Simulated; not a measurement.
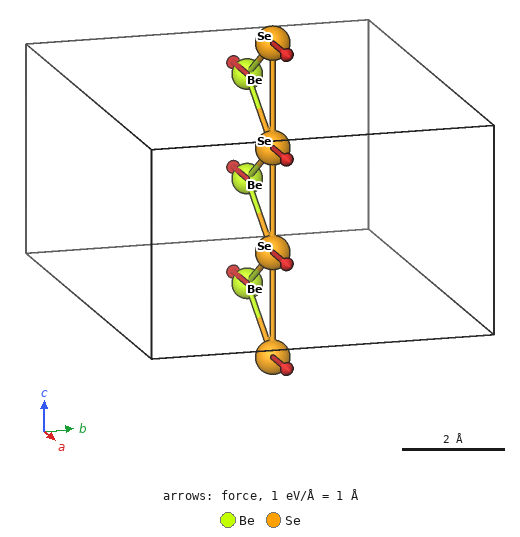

Starting geometry of a wire of composition BeSe with the computed forces as red arrows. Style: ball-and-stick. Shown: the 2 repeat of the cell, with the vacuum cut short, slightly off an axis.

Case: strip chain of atoms.

Theory: DFT PBEsol, scalar-relativistic, plane waves, PAW.

Input file:
```yaml
crystal:
  lattice:
    - [10.8, 0.0, 0.0]
    - [0.0, 9.3, 0.0]
    - [0.0, 0.0, 2.1183954663]
  atoms:
    - { symbol: Be, position: [0.416729738, 0.5, 0.0], spin: 0.5 }
    - { symbol: Se, position: [0.583270262, 0.5, 0.5], spin: 0.5 }
basis:
  ecutwfc: 420
kpoints:
  mp_grid: { grid: [1, 1, 30] }
hamiltonian:
  xc: pbesol
scf:
  occupations: { method: gaussian, width: 0.05 }
output:
  forces: true
  stress: true
  eigenvalues: true
  populations: true
  write_density: true
  write_potential: true
  elf: true
  volumetric_format: npy
magnetization:
  spin_polarized: true
relax:
  adjacent_minimum: "off"
  f_tol: 0.01
  max_steps: 45
  cell: { fix: [a, b, alpha, beta, gamma], stress_tol: 0.03 }
```

Run as
```bash
dft run input.yaml --threads 2 --pin off --max-ram 5120MiB --backend cpu --events-out ev --progress --plain --runs-dir out
```

Question: What follows when this structure is relaxed?

Answer: It isn't relaxed: the largest force vector, on Se atoms, is 1.24 eV/Å. Measured relative to the changing cell, the final displacements run against the starting forces (cosine between the two patterns −1.00). After 9 accepted moves (11 points after the start) the energy has fallen by 1.490 eV per cell of the calculation. The largest force component goes from 1.2 to 0.00021 eV/Å. The SCF was repeated twice at an unchanged geometry on a basis and grid sized afresh for the cell, which shifted the energy by 9.8 meV per cell of the calculation at most. The largest moves relative to the layer's centre, 0.075 Å, are those of Be1 and Se2. Largest moves by element: Be 0.075 Å, Se 0.075 Å. Along the periodic axis the drawn cell goes c 4.237 → 5.316 Å (+25.5 %). Some distances before and after: Se2–Se2 2.118 → 2.658 Å, Be1–Se2 2.087 → 2.118 Å. Bond angles that change, for instance: Se2–Be1–Se2 61.0° → 77.7°, Be1–Se2–Be1 61.0° → 77.7°, Be1–Se2–Se2 120.5° → 128.9°. The program noted that the starting moments weren't kept. The run may lie on a higher electronic state than the lowest, so the end point isn't shown to be the ground-state structure. The run took 2.2 min on 2 threads of Arm Neoverse V1, on a shared host, peak memory 0.53 GiB.
